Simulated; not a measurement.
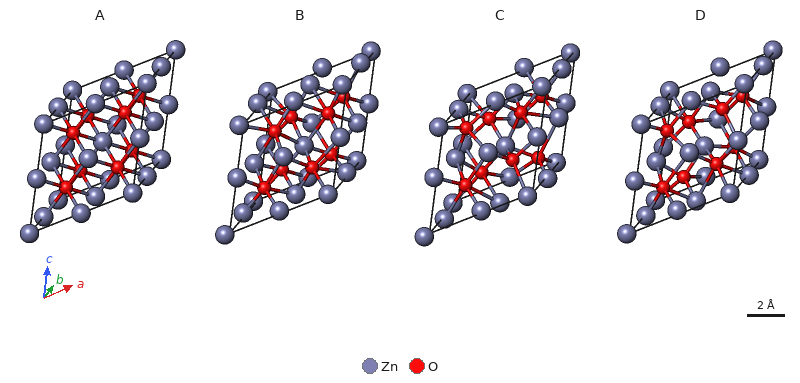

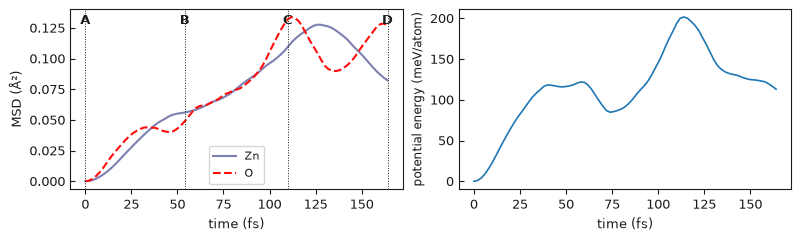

First-principles dynamics of a 16-atom cell of ZnO (set up in Fm-3m), 164 fs long. Frames (A at 0 fs, B at 54 fs, C at 110 fs, D at 164 fs) and the history of the run. Style: ball-and-stick. Shown: the reduced simulation cell, slightly off an axis. Bonds to atoms that aren't drawn are left out. Lengths and directions refer to the drawn axes.

Level of theory: DFT PBE+D3(BJ), scalar-relativistic, plane waves, PAW. Set-up: plane-wave cutoff 420 eV; k-point mesh 2 × 2 × 2; Fermi-Dirac smearing 0.103 eV; volume 1.04 times that of the reference cell; Langevin thermostat (NVT); set temperature 1200 K; time step 2 fs; friction 0.02 per fs.

Input file:
```yaml
crystal:
  lattice:
    - [0.0, 4.3959811267, -4.3959811267]
    - [-4.3959811267, 0.0, -4.3959811267]
    - [-4.3959811267, 4.3959811267, 0.0]
  atoms:
    - { symbol: Zn, position: [0.5, 0.5, 0.0] }
    - { symbol: Zn, position: [0.0, 0.5, 0.0] }
    - { symbol: Zn, position: [0.5, 0.0, 0.0] }
    - { symbol: Zn, position: [0.0, 0.0, 0.0] }
    - { symbol: Zn, position: [0.5, 0.5, 0.5] }
    - { symbol: Zn, position: [0.0, 0.5, 0.5] }
    - { symbol: Zn, position: [0.5, 0.0, 0.5] }
    - { symbol: Zn, position: [0.0, 0.0, 0.5] }
    - { symbol: O, position: [0.75, 0.75, 0.25] }
    - { symbol: O, position: [0.25, 0.75, 0.25] }
    - { symbol: O, position: [0.75, 0.25, 0.25] }
    - { symbol: O, position: [0.25, 0.25, 0.25] }
    - { symbol: O, position: [0.75, 0.75, 0.75] }
    - { symbol: O, position: [0.25, 0.75, 0.75] }
    - { symbol: O, position: [0.75, 0.25, 0.75] }
    - { symbol: O, position: [0.25, 0.25, 0.75] }
basis:
  ecutwfc: 420
kpoints:
  mp_grid: { grid: [2, 2, 2], shift: [0.5, 0.5, 0.5] }
hamiltonian:
  xc: pbe
  dispersion: d3bj
scf:
  occupations: { method: fermi_dirac, width: 0.1034 }
  lower_state_search: "off"
  convergence: { dr2_threshold: 1.0e-07 }
output:
  forces: true
  stress: true
md:
  timestep: 2.0
  n_steps: 82
  ensemble: nvt_langevin
  temperature: 1200.0
  initial_velocities: maxwell_boltzmann
  seed: 52898
  friction: 0.02
```

Command:
```bash
dft run input.yaml --threads 4 --pin off --max-ram 5120MiB --backend cpu --events-out ev --progress --plain --runs-dir out
```

**What do the frames and curves show?**

Over the second half the temperature averages 1060 K (spread ±185 K). The potential energy in the second half lies on average 143 meV per atom above the first frame. The mean pressure there is 1.2 GPa. In the second half of the run the atoms are, in the root-mean-square, this far from where they began (common drift taken out): O 0.33 Å, Zn 0.32 Å. That is small against the typical shortest distance between atoms in the first frame, about 2.2 Å: the atoms vibrate about their sites and the arrangement holds.

Timing: the PBE+D3(BJ) dynamics run behind this (16 atoms in its input) took 3 min of wall time on 4 threads (processor not recorded). The program was a development build.
